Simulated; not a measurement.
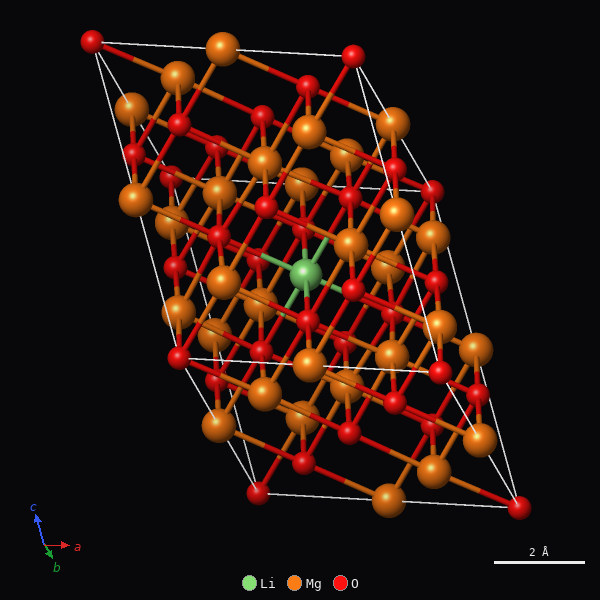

Shown here is a ball-and-stick view of the crystal, taken from a general direction. The outline marks the supercell. The host is MgO, in a cell of 32 sites, and the cell is neutral.

What defect is present?

Answer. Lithium on a magnesium site (a substitutional impurity). It is bonded to six O in an octahedral arrangement at about 2.2 Å.

Calculation details: unnamed code, DFT PBE, scalar-relativistic, plane waves, PAW; a 420 eV plane-wave basis, Brillouin-zone sampling on a 2×2×2 mesh, Gaussian smearing of 0.02 eV, collinear spins.

Is the defect magnetic?

Answer. Yes, a net moment of 1.0 μB per cell in this solution.

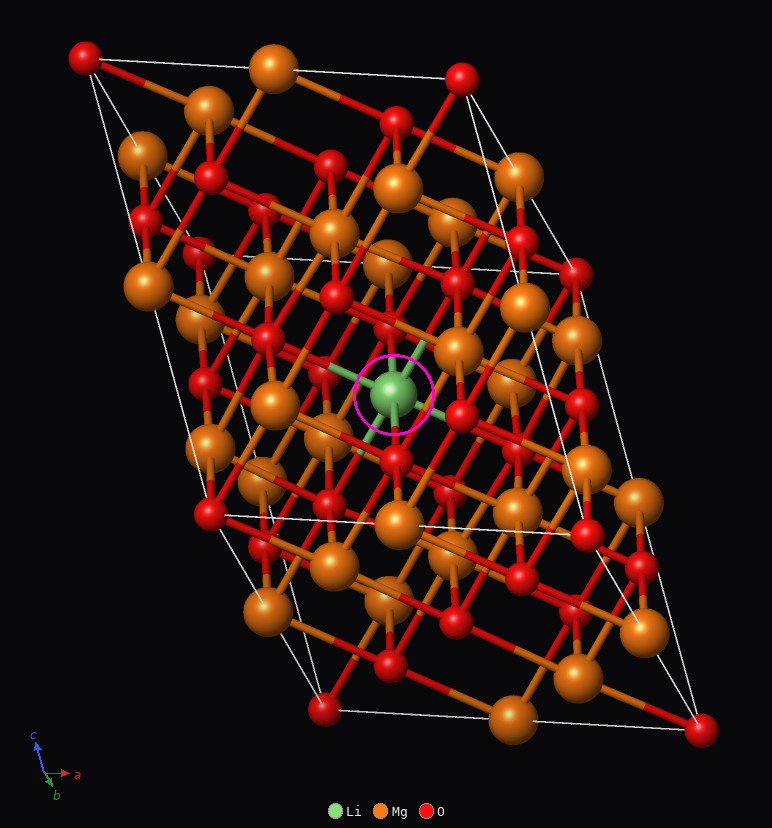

The same cell with a ring at the defect's site.

The atoms were relaxed in the host's cell with DFT PBE, scalar-relativistic, plane waves, PAW.

The PBE relaxation behind this (32 atoms in its input) needed 17 s (wall time) on 8 threads of Arm Neoverse V1, with a peak memory of 1.1 GiB. The machine was shared, and the program was a development build.
